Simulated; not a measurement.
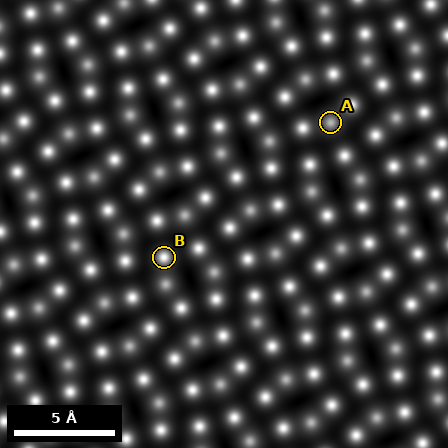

Map of the projected electrostatic potential of Co2Si (Pnma, No. 62) along [010]. Computed as the sum of neutral-atom potentials (tabulated electron scattering factors, B = 0.5 Å²) projected along the beam and smoothed by 0.25 Å; brighter is more positive. The display is stretched by a gamma of 0.7; percentages refer to the linear signal. Structure used: coordinates from a relaxation with DFT PBE, scalar-relativistic, plane waves, PAW.

```
Co Si
1.0
     4.88314    0.00000    0.00000
     0.00000    3.71126    0.00000
     0.00000    0.00000    7.04061
Co Si
8 4
Direct
  0.96374 0.75000 0.21745
  0.03626 0.25000 0.78255
  0.53626 0.25000 0.71745
  0.46374 0.75000 0.28255
  0.82664 0.75000 0.56466
  0.17336 0.25000 0.43534
  0.67336 0.25000 0.06466
  0.32664 0.75000 0.93534
  0.29725 0.75000 0.60571
  0.70275 0.25000 0.39429
  0.20275 0.25000 0.10571
  0.79725 0.75000 0.89429
```

What lies under each ring?

A: Si (1 Si per 3.71 Å along the beam; about 60 % of the brightest peak). B: Co (1 Co per 3.71 Å along the beam; the brightest kind). Brightness is counted from the darkest point of the image.

Cost: the PBE cell relaxation behind this (12 atoms in its input) needed 4.8 min on 4 threads (processor not recorded). The command was `dft run input.yaml --threads 4 --pin off --max-ram 8192MiB --backend cpu --events-out ev --progress --plain --runs-dir out`. The program was a development build.
